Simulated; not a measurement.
Geometry relaxation of WSi₂

System: WSi₂ (12 atoms in the cell).
Method: DFT PBEsol, scalar-relativistic, plane waves, PAW, no spin polarisation.

The structure derives from an entry of the Crystallography Open Database. It belongs to a series of runs on one base structure; here: 0 of 8 Si sites taken by Pb, cell and atoms relaxed. Figures and captions count atoms from 1; the log counts them from 0 in places.

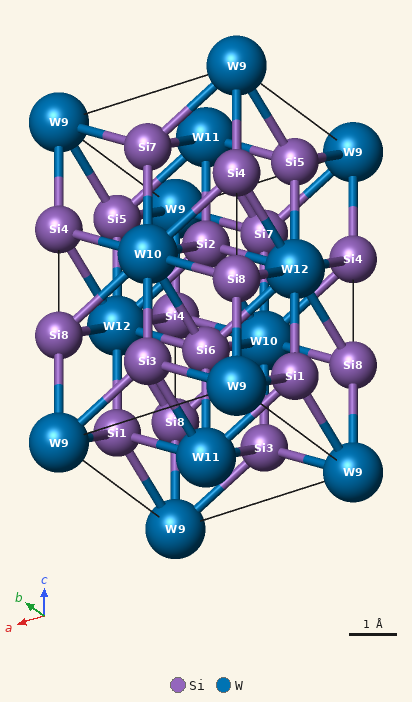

**Figure 1.** The starting structure (ball-and-stick view of the cell of the calculation, seen at an oblique angle; atoms are numbered from 1 in the order of the input).

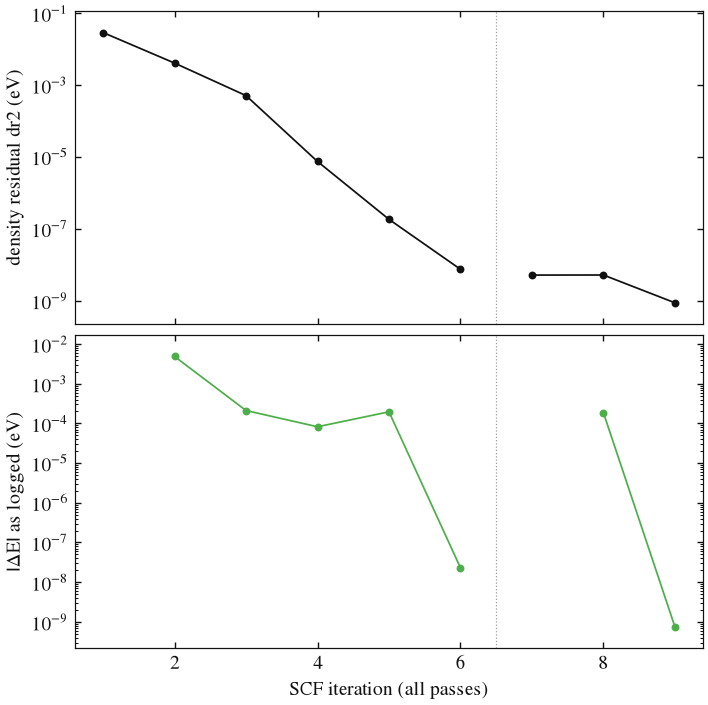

**Figure 2.** Convergence of the self-consistent field: density residual dr2 and size of the energy change against the SCF iteration. The dotted lines part the SCF passes of the relaxation: geometry steps, rejected trials and re-solves on a re-selected basis. The passes take 6 and 3 iterations.

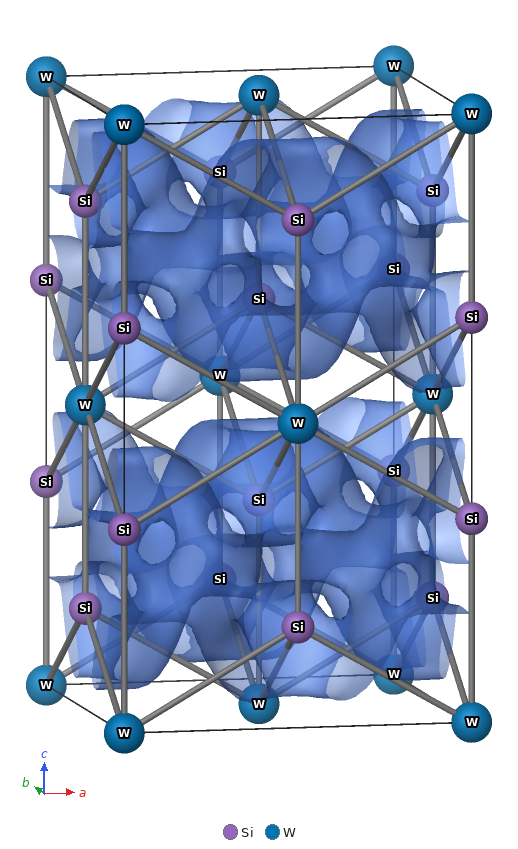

**Figure 3.** Isosurface of the ELF at 0.55 (blue), seen slightly off an axis. Core shells and regions of very low density are left out. Sticks mark near contacts. The outline is the calculation cell. Along the contacts the grid gives the following. Si–W (2.61 Å): the ELF is about 0.45 at the midpoint. The fields are those of the smooth PAW valence density.

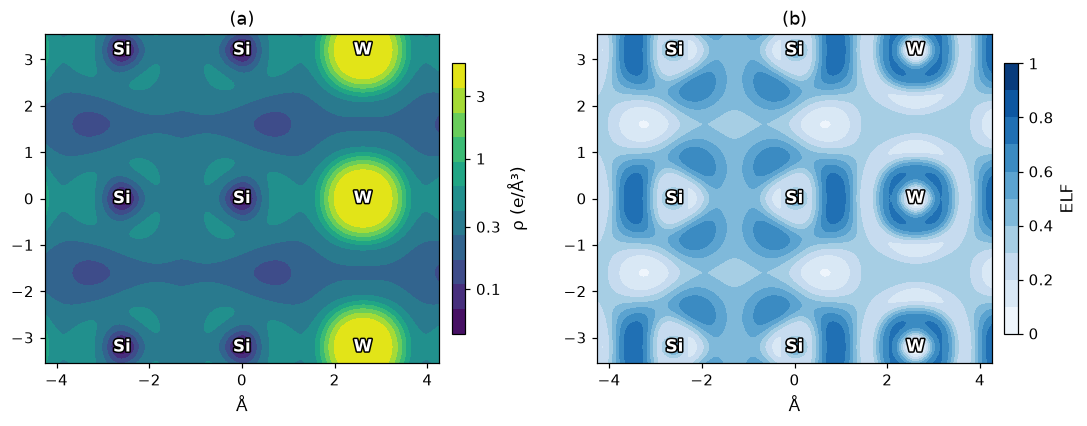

**Figure 4.** (a) valence charge density (pseudo); (b) electron localisation function on the (110) plane of the calculation cell. Atoms in the plane: Si and W. Si–W (2.61 Å): the density is about 0.42 e/Å³ at the midpoint; the ELF is about 0.45 at the midpoint. Away from the nuclei the density in this plane falls to 0.15 e/Å³ at its lowest. The strong features right at W lie inside the PAW spheres (semicore, d or f shells) and say nothing about bonding.

The input and output of the run follow.

**Input**
```yaml
crystal:
  lattice:
    - [3.2024995618, -3.2024995618, 0.0]
    - [-3.2024995618, -3.2024995618, 0.0]
    - [0.0, 0.0, -7.8157325277]
  atoms:
    - { symbol: Si, position: [0.0, 0.5, 0.1655010551] }
    - { symbol: Si, position: [0.5, 0.5, 0.6655010551] }
    - { symbol: Si, position: [0.5, 1.0, 0.1655010551] }
    - { symbol: Si, position: [0.0, 1.0, 0.6655010551] }
    - { symbol: Si, position: [0.0, 0.5, 0.8344989449] }
    - { symbol: Si, position: [0.5, 0.5, 0.3344989449] }
    - { symbol: Si, position: [0.5, 1.0, 0.8344989449] }
    - { symbol: Si, position: [0.0, 1.0, 0.3344989449] }
    - { symbol: W, position: [0.0, 0.0, 0.0] }
    - { symbol: W, position: [0.5, 0.0, 0.5] }
    - { symbol: W, position: [0.5, 0.5, 0.0] }
    - { symbol: W, position: [0.0, 0.5, 0.5] }
basis:
  ecutwfc: 420
kpoints:
  mp_grid: { grid: [8, 8, 4] }
hamiltonian:
  xc: pbesol
scf:
  occupations: { method: gaussian, width: 0.1 }
output:
  forces: true
  stress: true
  eigenvalues: true
  write_density: true
  write_potential: true
  elf: true
  volumetric_format: npy
relax:
  adjacent_minimum: "off"
  f_tol: 0.015
  max_steps: 60
  cell: { stress_tol: 0.15 }
```

Command:
```bash
dft run input.yaml --threads 2 --pin off --max-ram 5120MiB --backend cpu --events-out ev --progress --plain --runs-dir out
```

**The program's output**
```
Engine: dft, aarch64-unknown-linux-gnu
Pseudopotentials: kind: paw
Pseudopotential: Si, paw, valence charge 4, recommended cutoff 420 eV (normal), Si.paw
Pseudopotential: W, paw, valence charge 14, recommended cutoff 420 eV (normal), W.paw
Functional definition: PBEsol
  exchange = pbesol_x
  correlation = pbesol_c
Crystal: 12 atoms, lattice volume = 160.316 Å³
Basis set: ecut = 420 eV, 3099 PW (Γ), exchange–correlation on 64×64×108 points (8 copies of the dense FFT grid, shifted against one another)
Bands: 56, of which v1, the nominal top of the filled ones, is band 44 counted from 1 (43 counted from 0)
Symmetry: 64 space group operations
Space group: I4/mmm (ITA 139), of the structure as read, at distance tolerance 5.4e-5 Å
k-points: 45 of 256
Non-local potential: Si, projectors of the file, l = 0: 2, l = 1: 2, l = 2: 2
Non-local potential: W, projectors of the file, l = 0: 3, l = 1: 2, l = 2: 2, l = 3: 1
PAW form: soft (Blöchl's): semilocal exchange-correlation on the pseudo side does not see the compensation charge
PAW frozen core: Si, regenerated for the run's functional, and the local potential with it (the file was generated under x = pbe(κ = 0.804, μ = 0.2195149727645171), c = pbe(β = 0.06672455060314922))
PAW frozen core: W, regenerated for the run's functional, and the local potential with it (the file was generated under x = pbe(κ = 0.804, μ = 0.2195149727645171), c = pbe(β = 0.06672455060314922))
PAW one-centre angular grid: Si, 110 points (default); XC on 64 Gauss nodes
PAW one-centre angular grid: W, 590 points (default); XC on 64 Gauss nodes
Initial density: superposition of atomic densities (neutral atoms: chi_scale 0, normalization atom), corrected by the library's trained network
Initial wavefunctions: pseudopotential atomic-orbital guess
Functional: x = pbesol(κ = 0.804, μ = 0.12345679012345678), c = pbesol(β = 0.046)
SCF iter   1: F=—  HF=-46003.593574 eV  |F-HF|=—  |Δ(HF+E_count)|=         —  Δρ=4.54e-3  dr2=2.89e-2  ethr=1.77e-3  ⟨swp⟩=7.3  Hψ=10944  notcnv=0  defer=1
preconditioner: auto → Kerker (q_TF=auto, 2.469 Å⁻¹)  [metal: Δε(μ)=0.087 eV  Ē_g=7.646 eV  σ=0.100 eV  W_gap=0.43  n_scr=38 (ndim 8)  ℏωp=21.9 eV  f_vac=0.000  D(μ)=1.18/eV (n_scr^D=2)]
SCF iter   2: F=—  HF=-46003.588712 eV  |F-HF|=—  |Δ(HF+E_count)|=   4.86e-3  Δρ=2.29e-3  dr2=4.09e-3  ethr=3.29e-5  ⟨swp⟩=2.1  Hψ=3500  notcnv=0  defer=2
SCF iter   3: F=—  HF=-46003.588501 eV  |F-HF|=—  |Δ(HF+E_count)|=   2.11e-4  Δρ=7.38e-4  dr2=5.08e-4  ethr=4.65e-6  ⟨swp⟩=2.4  Hψ=3457  notcnv=0  defer=2
SCF iter   4: F=—  HF=-46003.588419 eV  |F-HF|=—  |Δ(HF+E_count)|=   8.24e-5  Δρ=7.00e-5  dr2=7.46e-6  ethr=5.78e-7  ⟨swp⟩=2.0  Hψ=3300  notcnv=0  defer=2
SCF iter   5: F=—  HF=-46003.588223 eV  |F-HF|=—  |Δ(HF+E_count)|=   1.96e-4  Δρ=1.19e-5  dr2=1.83e-7  ethr=8.48e-9  ⟨swp⟩=2.0  Hψ=3513  notcnv=0  defer=2
SCF iter   6: F=-46003.588223 eV  HF=-46003.588223 eV  |F-HF|=4.80e-9  |Δ(HF+E_count)|=   2.30e-8  Δρ=1.90e-6  dr2=7.46e-9  ethr=1.14e-10  ⟨swp⟩=13.8  Hψ=16977  notcnv=0
SCF 1 converged in 6 iterations: F = -46003.588223 eV  dr2 = 7.46e-9
  greatest PAW one-centre occupation: 1.000 electrons in one spin orbital (limit 2), on the W atom at site 11 (counted from 0), in its partial waves of l = 0
relax step   1: F+E_penalty+E_count = -46003.58822330 eV  Δ(F+E_penalty+E_count) = +0.000e0 eV  max|allowed force component| = 1.043e-2 eV/Å  Δτ_max = 0.0000 Å  P = -0.008 GPa  Ω = 160.316 Å³  (6 SCF iters, dr2 threshold 1.00e-7 eV, accepted)
Initial density: handed on by an earlier stage of this run
Initial wavefunctions: pseudopotential atomic-orbital guess (no wavefunctions were taken with the density)
iter 1 solved again at ethr=2.48e-7 eV; its pass at ethr=3.10e-3 eV (dr2=2.18e-4 eV) is discarded
SCF iter   1: F=—  HF=-46003.588410 eV  |F-HF|=—  |Δ(HF+E_count)|=         —  Δρ=2.44e-6  dr2=5.14e-9  ethr=2.48e-7  ⟨swp⟩=3.1  Hψ=16879  notcnv=0
eigensolver tolerance schedule: the retry pair's looser diagonalisation over-reported the residual by 42366.14 of it (diagonalisation noise at an unbounded share of the residual, at the tolerance the schedule requests for it); recorded, not acted on — ethr = c·dr2/N_el stays at c = 1.0e-1
preconditioner: auto → Kerker (q_TF=auto, 2.469 Å⁻¹)  [metal: Δε(μ)=0.083 eV  Ē_g=7.654 eV  σ=0.100 eV  W_gap=0.41  n_scr=38 (ndim 8)  ℏωp=21.9 eV  f_vac=0.000  D(μ)=1.19/eV (n_scr^D=2)]
SCF iter   2: F=—  HF=-46003.588223 eV  |F-HF|=—  |Δ(HF+E_count)|=   1.87e-4  Δρ=1.53e-6  dr2=5.17e-9  ethr=5.84e-12  ⟨swp⟩=4.0  Hψ=6308  notcnv=0
SCF iter   3: F=-46003.588223 eV  HF=-46003.588223 eV  |F-HF|=3.78e-10  |Δ(HF+E_count)|=  7.57e-10  Δρ=7.80e-7  dr2=8.72e-10  ethr=1.23e-12  ⟨swp⟩=8.6  Hψ=14673  notcnv=0
SCF 2 converged in 3 iterations: F = -46003.588223 eV  dr2 = 8.72e-10
relax step   2: F+E_penalty+E_count = -46003.58822330 eV  Δ(F+E_penalty+E_count) = -3.332e-9 eV  max|allowed force component| = 1.042e-2 eV/Å  Δτ_max = 0.0000 Å  P = -0.008 GPa  Ω = 160.316 Å³  stress off target by 5.45e-2 GPa  SCF on the basis re-selected at this cell (its energy is not comparable with the rows above)  (3 SCF iters)
basis re-selected at this cell: Δ(F+E_penalty+E_count) = -3.332e-9 eV, ΔP = -0.000 GPa vs the last step (what re-selecting the basis moved, of the pressure what is left beyond the Pulay correction that the steps carried, after the strain that the cell walked since its last selection, with what the two solves' SCF thresholds leave and, on support functions, any second-order correction that the steps lacked; it is no measure of the basis error at this ecutwfc). This SCF's stress stands 5.45e-2 GPa from its target on what of the cell is left free (relax.cell.stress_tol is 1.50e-1 GPa) and its largest allowed force component is 1.04e-2 eV/Å (relax.f_tol is 1.50e-2 eV/Å): within both
SCF converged after 3 iterations
Free energy (F): -46003.588223 eV
Harris-Foulkes:  -46003.588223 eV  (|F-HF|=3.78e-10)
Internal energy: -46003.582257 eV  (E = F + TS)
E sigma→0 (E₀):  -46003.585240 eV
Entropy (-TS):   -0.005966 eV (-0.497 meV/atom)
Fermi energy:    16.782459 eV
--- Per-component energies (eV) ---
  E_band       = -315.684155
  E_kinetic    = 2169.760276
  E_local      = -3776.639130  (includes V_loc(G=0)·N_el)
  E_nonlocal   = 214.384208
  E_hartree    = 1482.687360
  E_xc         = -1519.515263
  E_vxc        = -1357.162777  (∫ρ·V_xc dr)
  E_paw        = -37737.342019  (= ΣΔE_a)
  E_vpaw       = -531.402278  (= ΣTr[D̂ρ^β])
  E_aug_tail   = -0.000258  (compensation charges beyond the density's cutoff)
  E_ewald      = -6838.057084
  E_core_change = 1.139654  (= ΣΔE_core)
  E_smearing   = -0.005966  (= −TS)
  E_closure    = 0.000000  (closes the sum)
  Σ components = -46003.588223   (vs F -46003.588223, Δ=0.00e0)
--- Forces (eV/Å), atoms counted from 1 ---
  atom   1  Si    -0.00000000     0.00000000    -0.01041916
  atom   2  Si     0.00000000     0.00000000    -0.01041916
  atom   3  Si     0.00000000     0.00000000    -0.01041916
  atom   4  Si    -0.00000000     0.00000000    -0.01041916
  atom   5  Si    -0.00000000    -0.00000000     0.01041916
  atom   6  Si    -0.00000000     0.00000000     0.01041916
  atom   7  Si     0.00000000    -0.00000000     0.01041916
  atom   8  Si     0.00000000     0.00000000     0.01041916
  atom   9  W      0.00000000     0.00000000     0.00000000
  atom  10  W      0.00000000     0.00000000     0.00000000
  atom  11  W      0.00000000     0.00000000     0.00000000
  atom  12  W      0.00000000     0.00000000     0.00000000
  max |Σ_I F_I| component: 2.49e-18 eV/Å
--- Stress (GPa, compression-positive) ---
       -0.038616      -0.000000      -0.000000
       -0.000000      -0.038616      -0.000000
       -0.000000      -0.000000       0.054469
  P = ⅓ Tr σ = -0.0076 GPa (-0.076 kbar)
--- Band table (eV; the first three rows and the last of 45) ---
  k-point 0: bands = ["-56.9219", "-56.9217", "-56.9059", "-56.9059", "-21.3943", "-21.3943", "-21.3916", "-21.3916", "-21.2508", "-21.2327", "-21.1987", "-21.1987", "-21.1974", "-21.1974", "-21.1914", "-21.1914", "2.6659", "4.9529", "5.7336", "7.2216", "7.2216", "9.7423", "9.7423", "9.8916", "10.7714", "10.7714", "11.3391", "11.3391", "11.7595", "11.7595", "12.8866", "13.0783", "13.4095", "13.5027", "13.5027", "13.9452", "13.9452", "14.1885", "15.0674", "15.0674", "15.9924", "15.9924", "16.2930", "16.2930", "17.4350", "17.6140", "19.6310", "19.6353", "19.6353", "19.6833", "19.8065", "19.8065", "19.9422", "19.9422", "19.9672", "19.9672"]
  k-point 1: bands = ["-56.9219", "-56.9217", "-56.9059", "-56.9059", "-21.3939", "-21.3939", "-21.3920", "-21.3920", "-21.2481", "-21.2353", "-21.1985", "-21.1985", "-21.1976", "-21.1976", "-21.1914", "-21.1914", "2.8451", "4.1837", "6.6742", "7.2744", "7.2744", "9.2378", "9.8556", "9.8556", "10.5188", "10.5188", "10.5624", "10.5624", "12.9033", "12.9033", "12.9533", "13.3210", "13.6574", "13.7868", "13.7868", "14.0903", "14.0903", "14.3122", "14.8721", "14.8721", "15.2085", "15.2085", "17.2459", "17.2459", "17.4602", "17.5868", "18.0264", "18.0264", "18.7805", "19.4465", "19.4465", "19.6006", "19.8066", "19.8066", "20.0154", "20.4208"]
  k-point 2: bands = ["-56.9218", "-56.9218", "-56.9059", "-56.9059", "-21.3929", "-21.3929", "-21.3929", "-21.3929", "-21.2418", "-21.2418", "-21.1981", "-21.1981", "-21.1981", "-21.1981", "-21.1914", "-21.1914", "3.3683", "3.3683", "7.3323", "7.3323", "7.9870", "7.9870", "10.1334", "10.1334", "10.1667", "10.1667", "10.1667", "10.1667", "13.1265", "13.1265", "13.7850", "13.7850", "14.3409", "14.3409", "14.3683", "14.3683", "14.3683", "14.3683", "14.5189", "14.5189", "14.5189", "14.5189", "16.9016", "16.9016", "17.5224", "17.5224", "18.4027", "18.4027", "18.4027", "18.4027", "18.4340", "18.4340", "19.8066", "19.8066", "20.4758", "20.4758"]
  k-point 44: bands = ["-56.9138", "-56.9138", "-56.9138", "-56.9138", "-21.4255", "-21.4255", "-21.4255", "-21.4255", "-21.2151", "-21.2151", "-21.2151", "-21.2151", "-21.1764", "-21.1764", "-21.1764", "-21.1764", "6.6870", "6.6870", "6.6870", "6.6870", "6.9246", "6.9246", "6.9246", "6.9246", "11.0169", "11.0169", "11.0169", "11.0169", "11.9375", "11.9375", "11.9375", "11.9375", "13.9931", "13.9931", "13.9931", "13.9931", "13.9967", "13.9967", "13.9967", "13.9967", "16.3570", "16.3570", "16.3570", "16.3570", "19.5367", "19.5367", "19.5367", "19.5367", "19.6305", "19.6305", "19.6305", "19.6305", "20.7697", "20.7697", "20.7697", "20.7697"]
--- Relaxed structure (1 steps of the walk, 1 accepted, 1 SCFs on fresh bases) ---
  F+E_penalty+E_count = -46003.58822330 eV   max|allowed force component| = 1.042e-2 eV/Å   (the final SCF, on the basis selected at the relaxed cell)
  cell:  # Å, volume = 160.3164 Å³
    - [3.2024995618, -3.2024995618, 0.0]
    - [-3.2024995618, -3.2024995618, 0.0]
    - [0.0, 0.0, -7.8157325277]
  atoms:
    - { symbol: Si, position: [0.0, 0.5, 0.1655010551] }
    - { symbol: Si, position: [0.5, 0.5, 0.6655010551000001] }
    - { symbol: Si, position: [0.5, 1.0, 0.1655010551] }
    - { symbol: Si, position: [0.0, 1.0, 0.6655010551000001] }
    - { symbol: Si, position: [0.0, 0.5, 0.8344989449000001] }
    - { symbol: Si, position: [0.5, 0.5, 0.33449894490000004] }
    - { symbol: Si, position: [0.5, 1.0, 0.8344989449000001] }
    - { symbol: Si, position: [0.0, 1.0, 0.33449894490000004] }
    - { symbol: W, position: [0.0, -0.0, 0.0] }
    - { symbol: W, position: [0.5, 0.0, 0.5000000000000001] }
    - { symbol: W, position: [0.5, 0.5, 0.0] }
    - { symbol: W, position: [0.0, 0.5, 0.5000000000000001] }
```

**Trajectory as extended XYZ (Å, eV, eV/Å), 2 frames, from step=1 to step=2**
```
12
Lattice="3.2025 -3.2025 0.0000 -3.2025 -3.2025 0.0000 0.0000 0.0000 -7.8157" Properties=species:S:1:pos:R:3:forces:R:3 step=1 energy=-46003.58822 pressure_GPa=-0.01
Si   -1.6013   -1.6013   -1.2935    0.0000   0.0000  -0.0104
Si    0.0000   -3.2025   -5.2014    0.0000   0.0000  -0.0104
Si   -1.6013   -4.8037   -1.2935    0.0000   0.0000  -0.0104
Si   -3.2025   -3.2025   -5.2014    0.0000   0.0000  -0.0104
Si   -1.6013   -1.6013   -6.5222    0.0000   0.0000   0.0104
Si    0.0000   -3.2025   -2.6144    0.0000   0.0000   0.0104
Si   -1.6013   -4.8037   -6.5222    0.0000   0.0000   0.0104
Si   -3.2025   -3.2025   -2.6144    0.0000   0.0000   0.0104
W     0.0000    0.0000    0.0000    0.0000   0.0000   0.0000
W     1.6013   -1.6013   -3.9079    0.0000   0.0000   0.0000
W     0.0000   -3.2025    0.0000    0.0000   0.0000   0.0000
W    -1.6013   -1.6013   -3.9079    0.0000   0.0000   0.0000
12
Lattice="3.2025 -3.2025 0.0000 -3.2025 -3.2025 0.0000 0.0000 0.0000 -7.8157" Properties=species:S:1:pos:R:3:forces:R:3 step=2 energy=-46003.58822 pressure_GPa=-0.01
Si   -1.6013   -1.6013   -1.2935    0.0000   0.0000  -0.0104
Si    0.0000   -3.2025   -5.2014    0.0000   0.0000  -0.0104
Si   -1.6013   -4.8037   -1.2935    0.0000   0.0000  -0.0104
Si   -3.2025   -3.2025   -5.2014    0.0000   0.0000  -0.0104
Si   -1.6013   -1.6013   -6.5222    0.0000   0.0000   0.0104
Si    0.0000   -3.2025   -2.6144    0.0000   0.0000   0.0104
Si   -1.6013   -4.8037   -6.5222    0.0000   0.0000   0.0104
Si   -3.2025   -3.2025   -2.6144    0.0000   0.0000   0.0104
W     0.0000    0.0000    0.0000    0.0000   0.0000   0.0000
W     1.6013   -1.6013   -3.9079    0.0000   0.0000   0.0000
W     0.0000   -3.2025    0.0000    0.0000   0.0000   0.0000
W    -1.6013   -1.6013   -3.9079    0.0000   0.0000   0.0000
```

**Key numbers**

| quantity | value |
| --- | --- |
| outcome | converged |
| space group (tolerance 0.01 Å) | I4/mmm (139) |
| electrons treated | 88 |
| free energy | −46003.5882 eV |
| Fermi energy | 16.782 eV |
| gap on the k-point mesh | none (metallic) |
| pressure | −0.01 GPa |
| final volume | 160.32 Å³ |
| largest force (length of the vector) at the end | 0.010 eV/Å |
| final cell | a = 4.529 Å, b = 4.529 Å, c = 7.816 Å, α = 90.00°, β = 90.00°, γ = 90.00° |
| hardware | 2 threads of Arm Neoverse N1, 98 GiB of memory available, shared host |
| wall time | 56 s (CPU time 1.8 min) |
| peak memory | 0.63 GiB |

**Notes**

Spin–orbit coupling is left out, which matters for W.
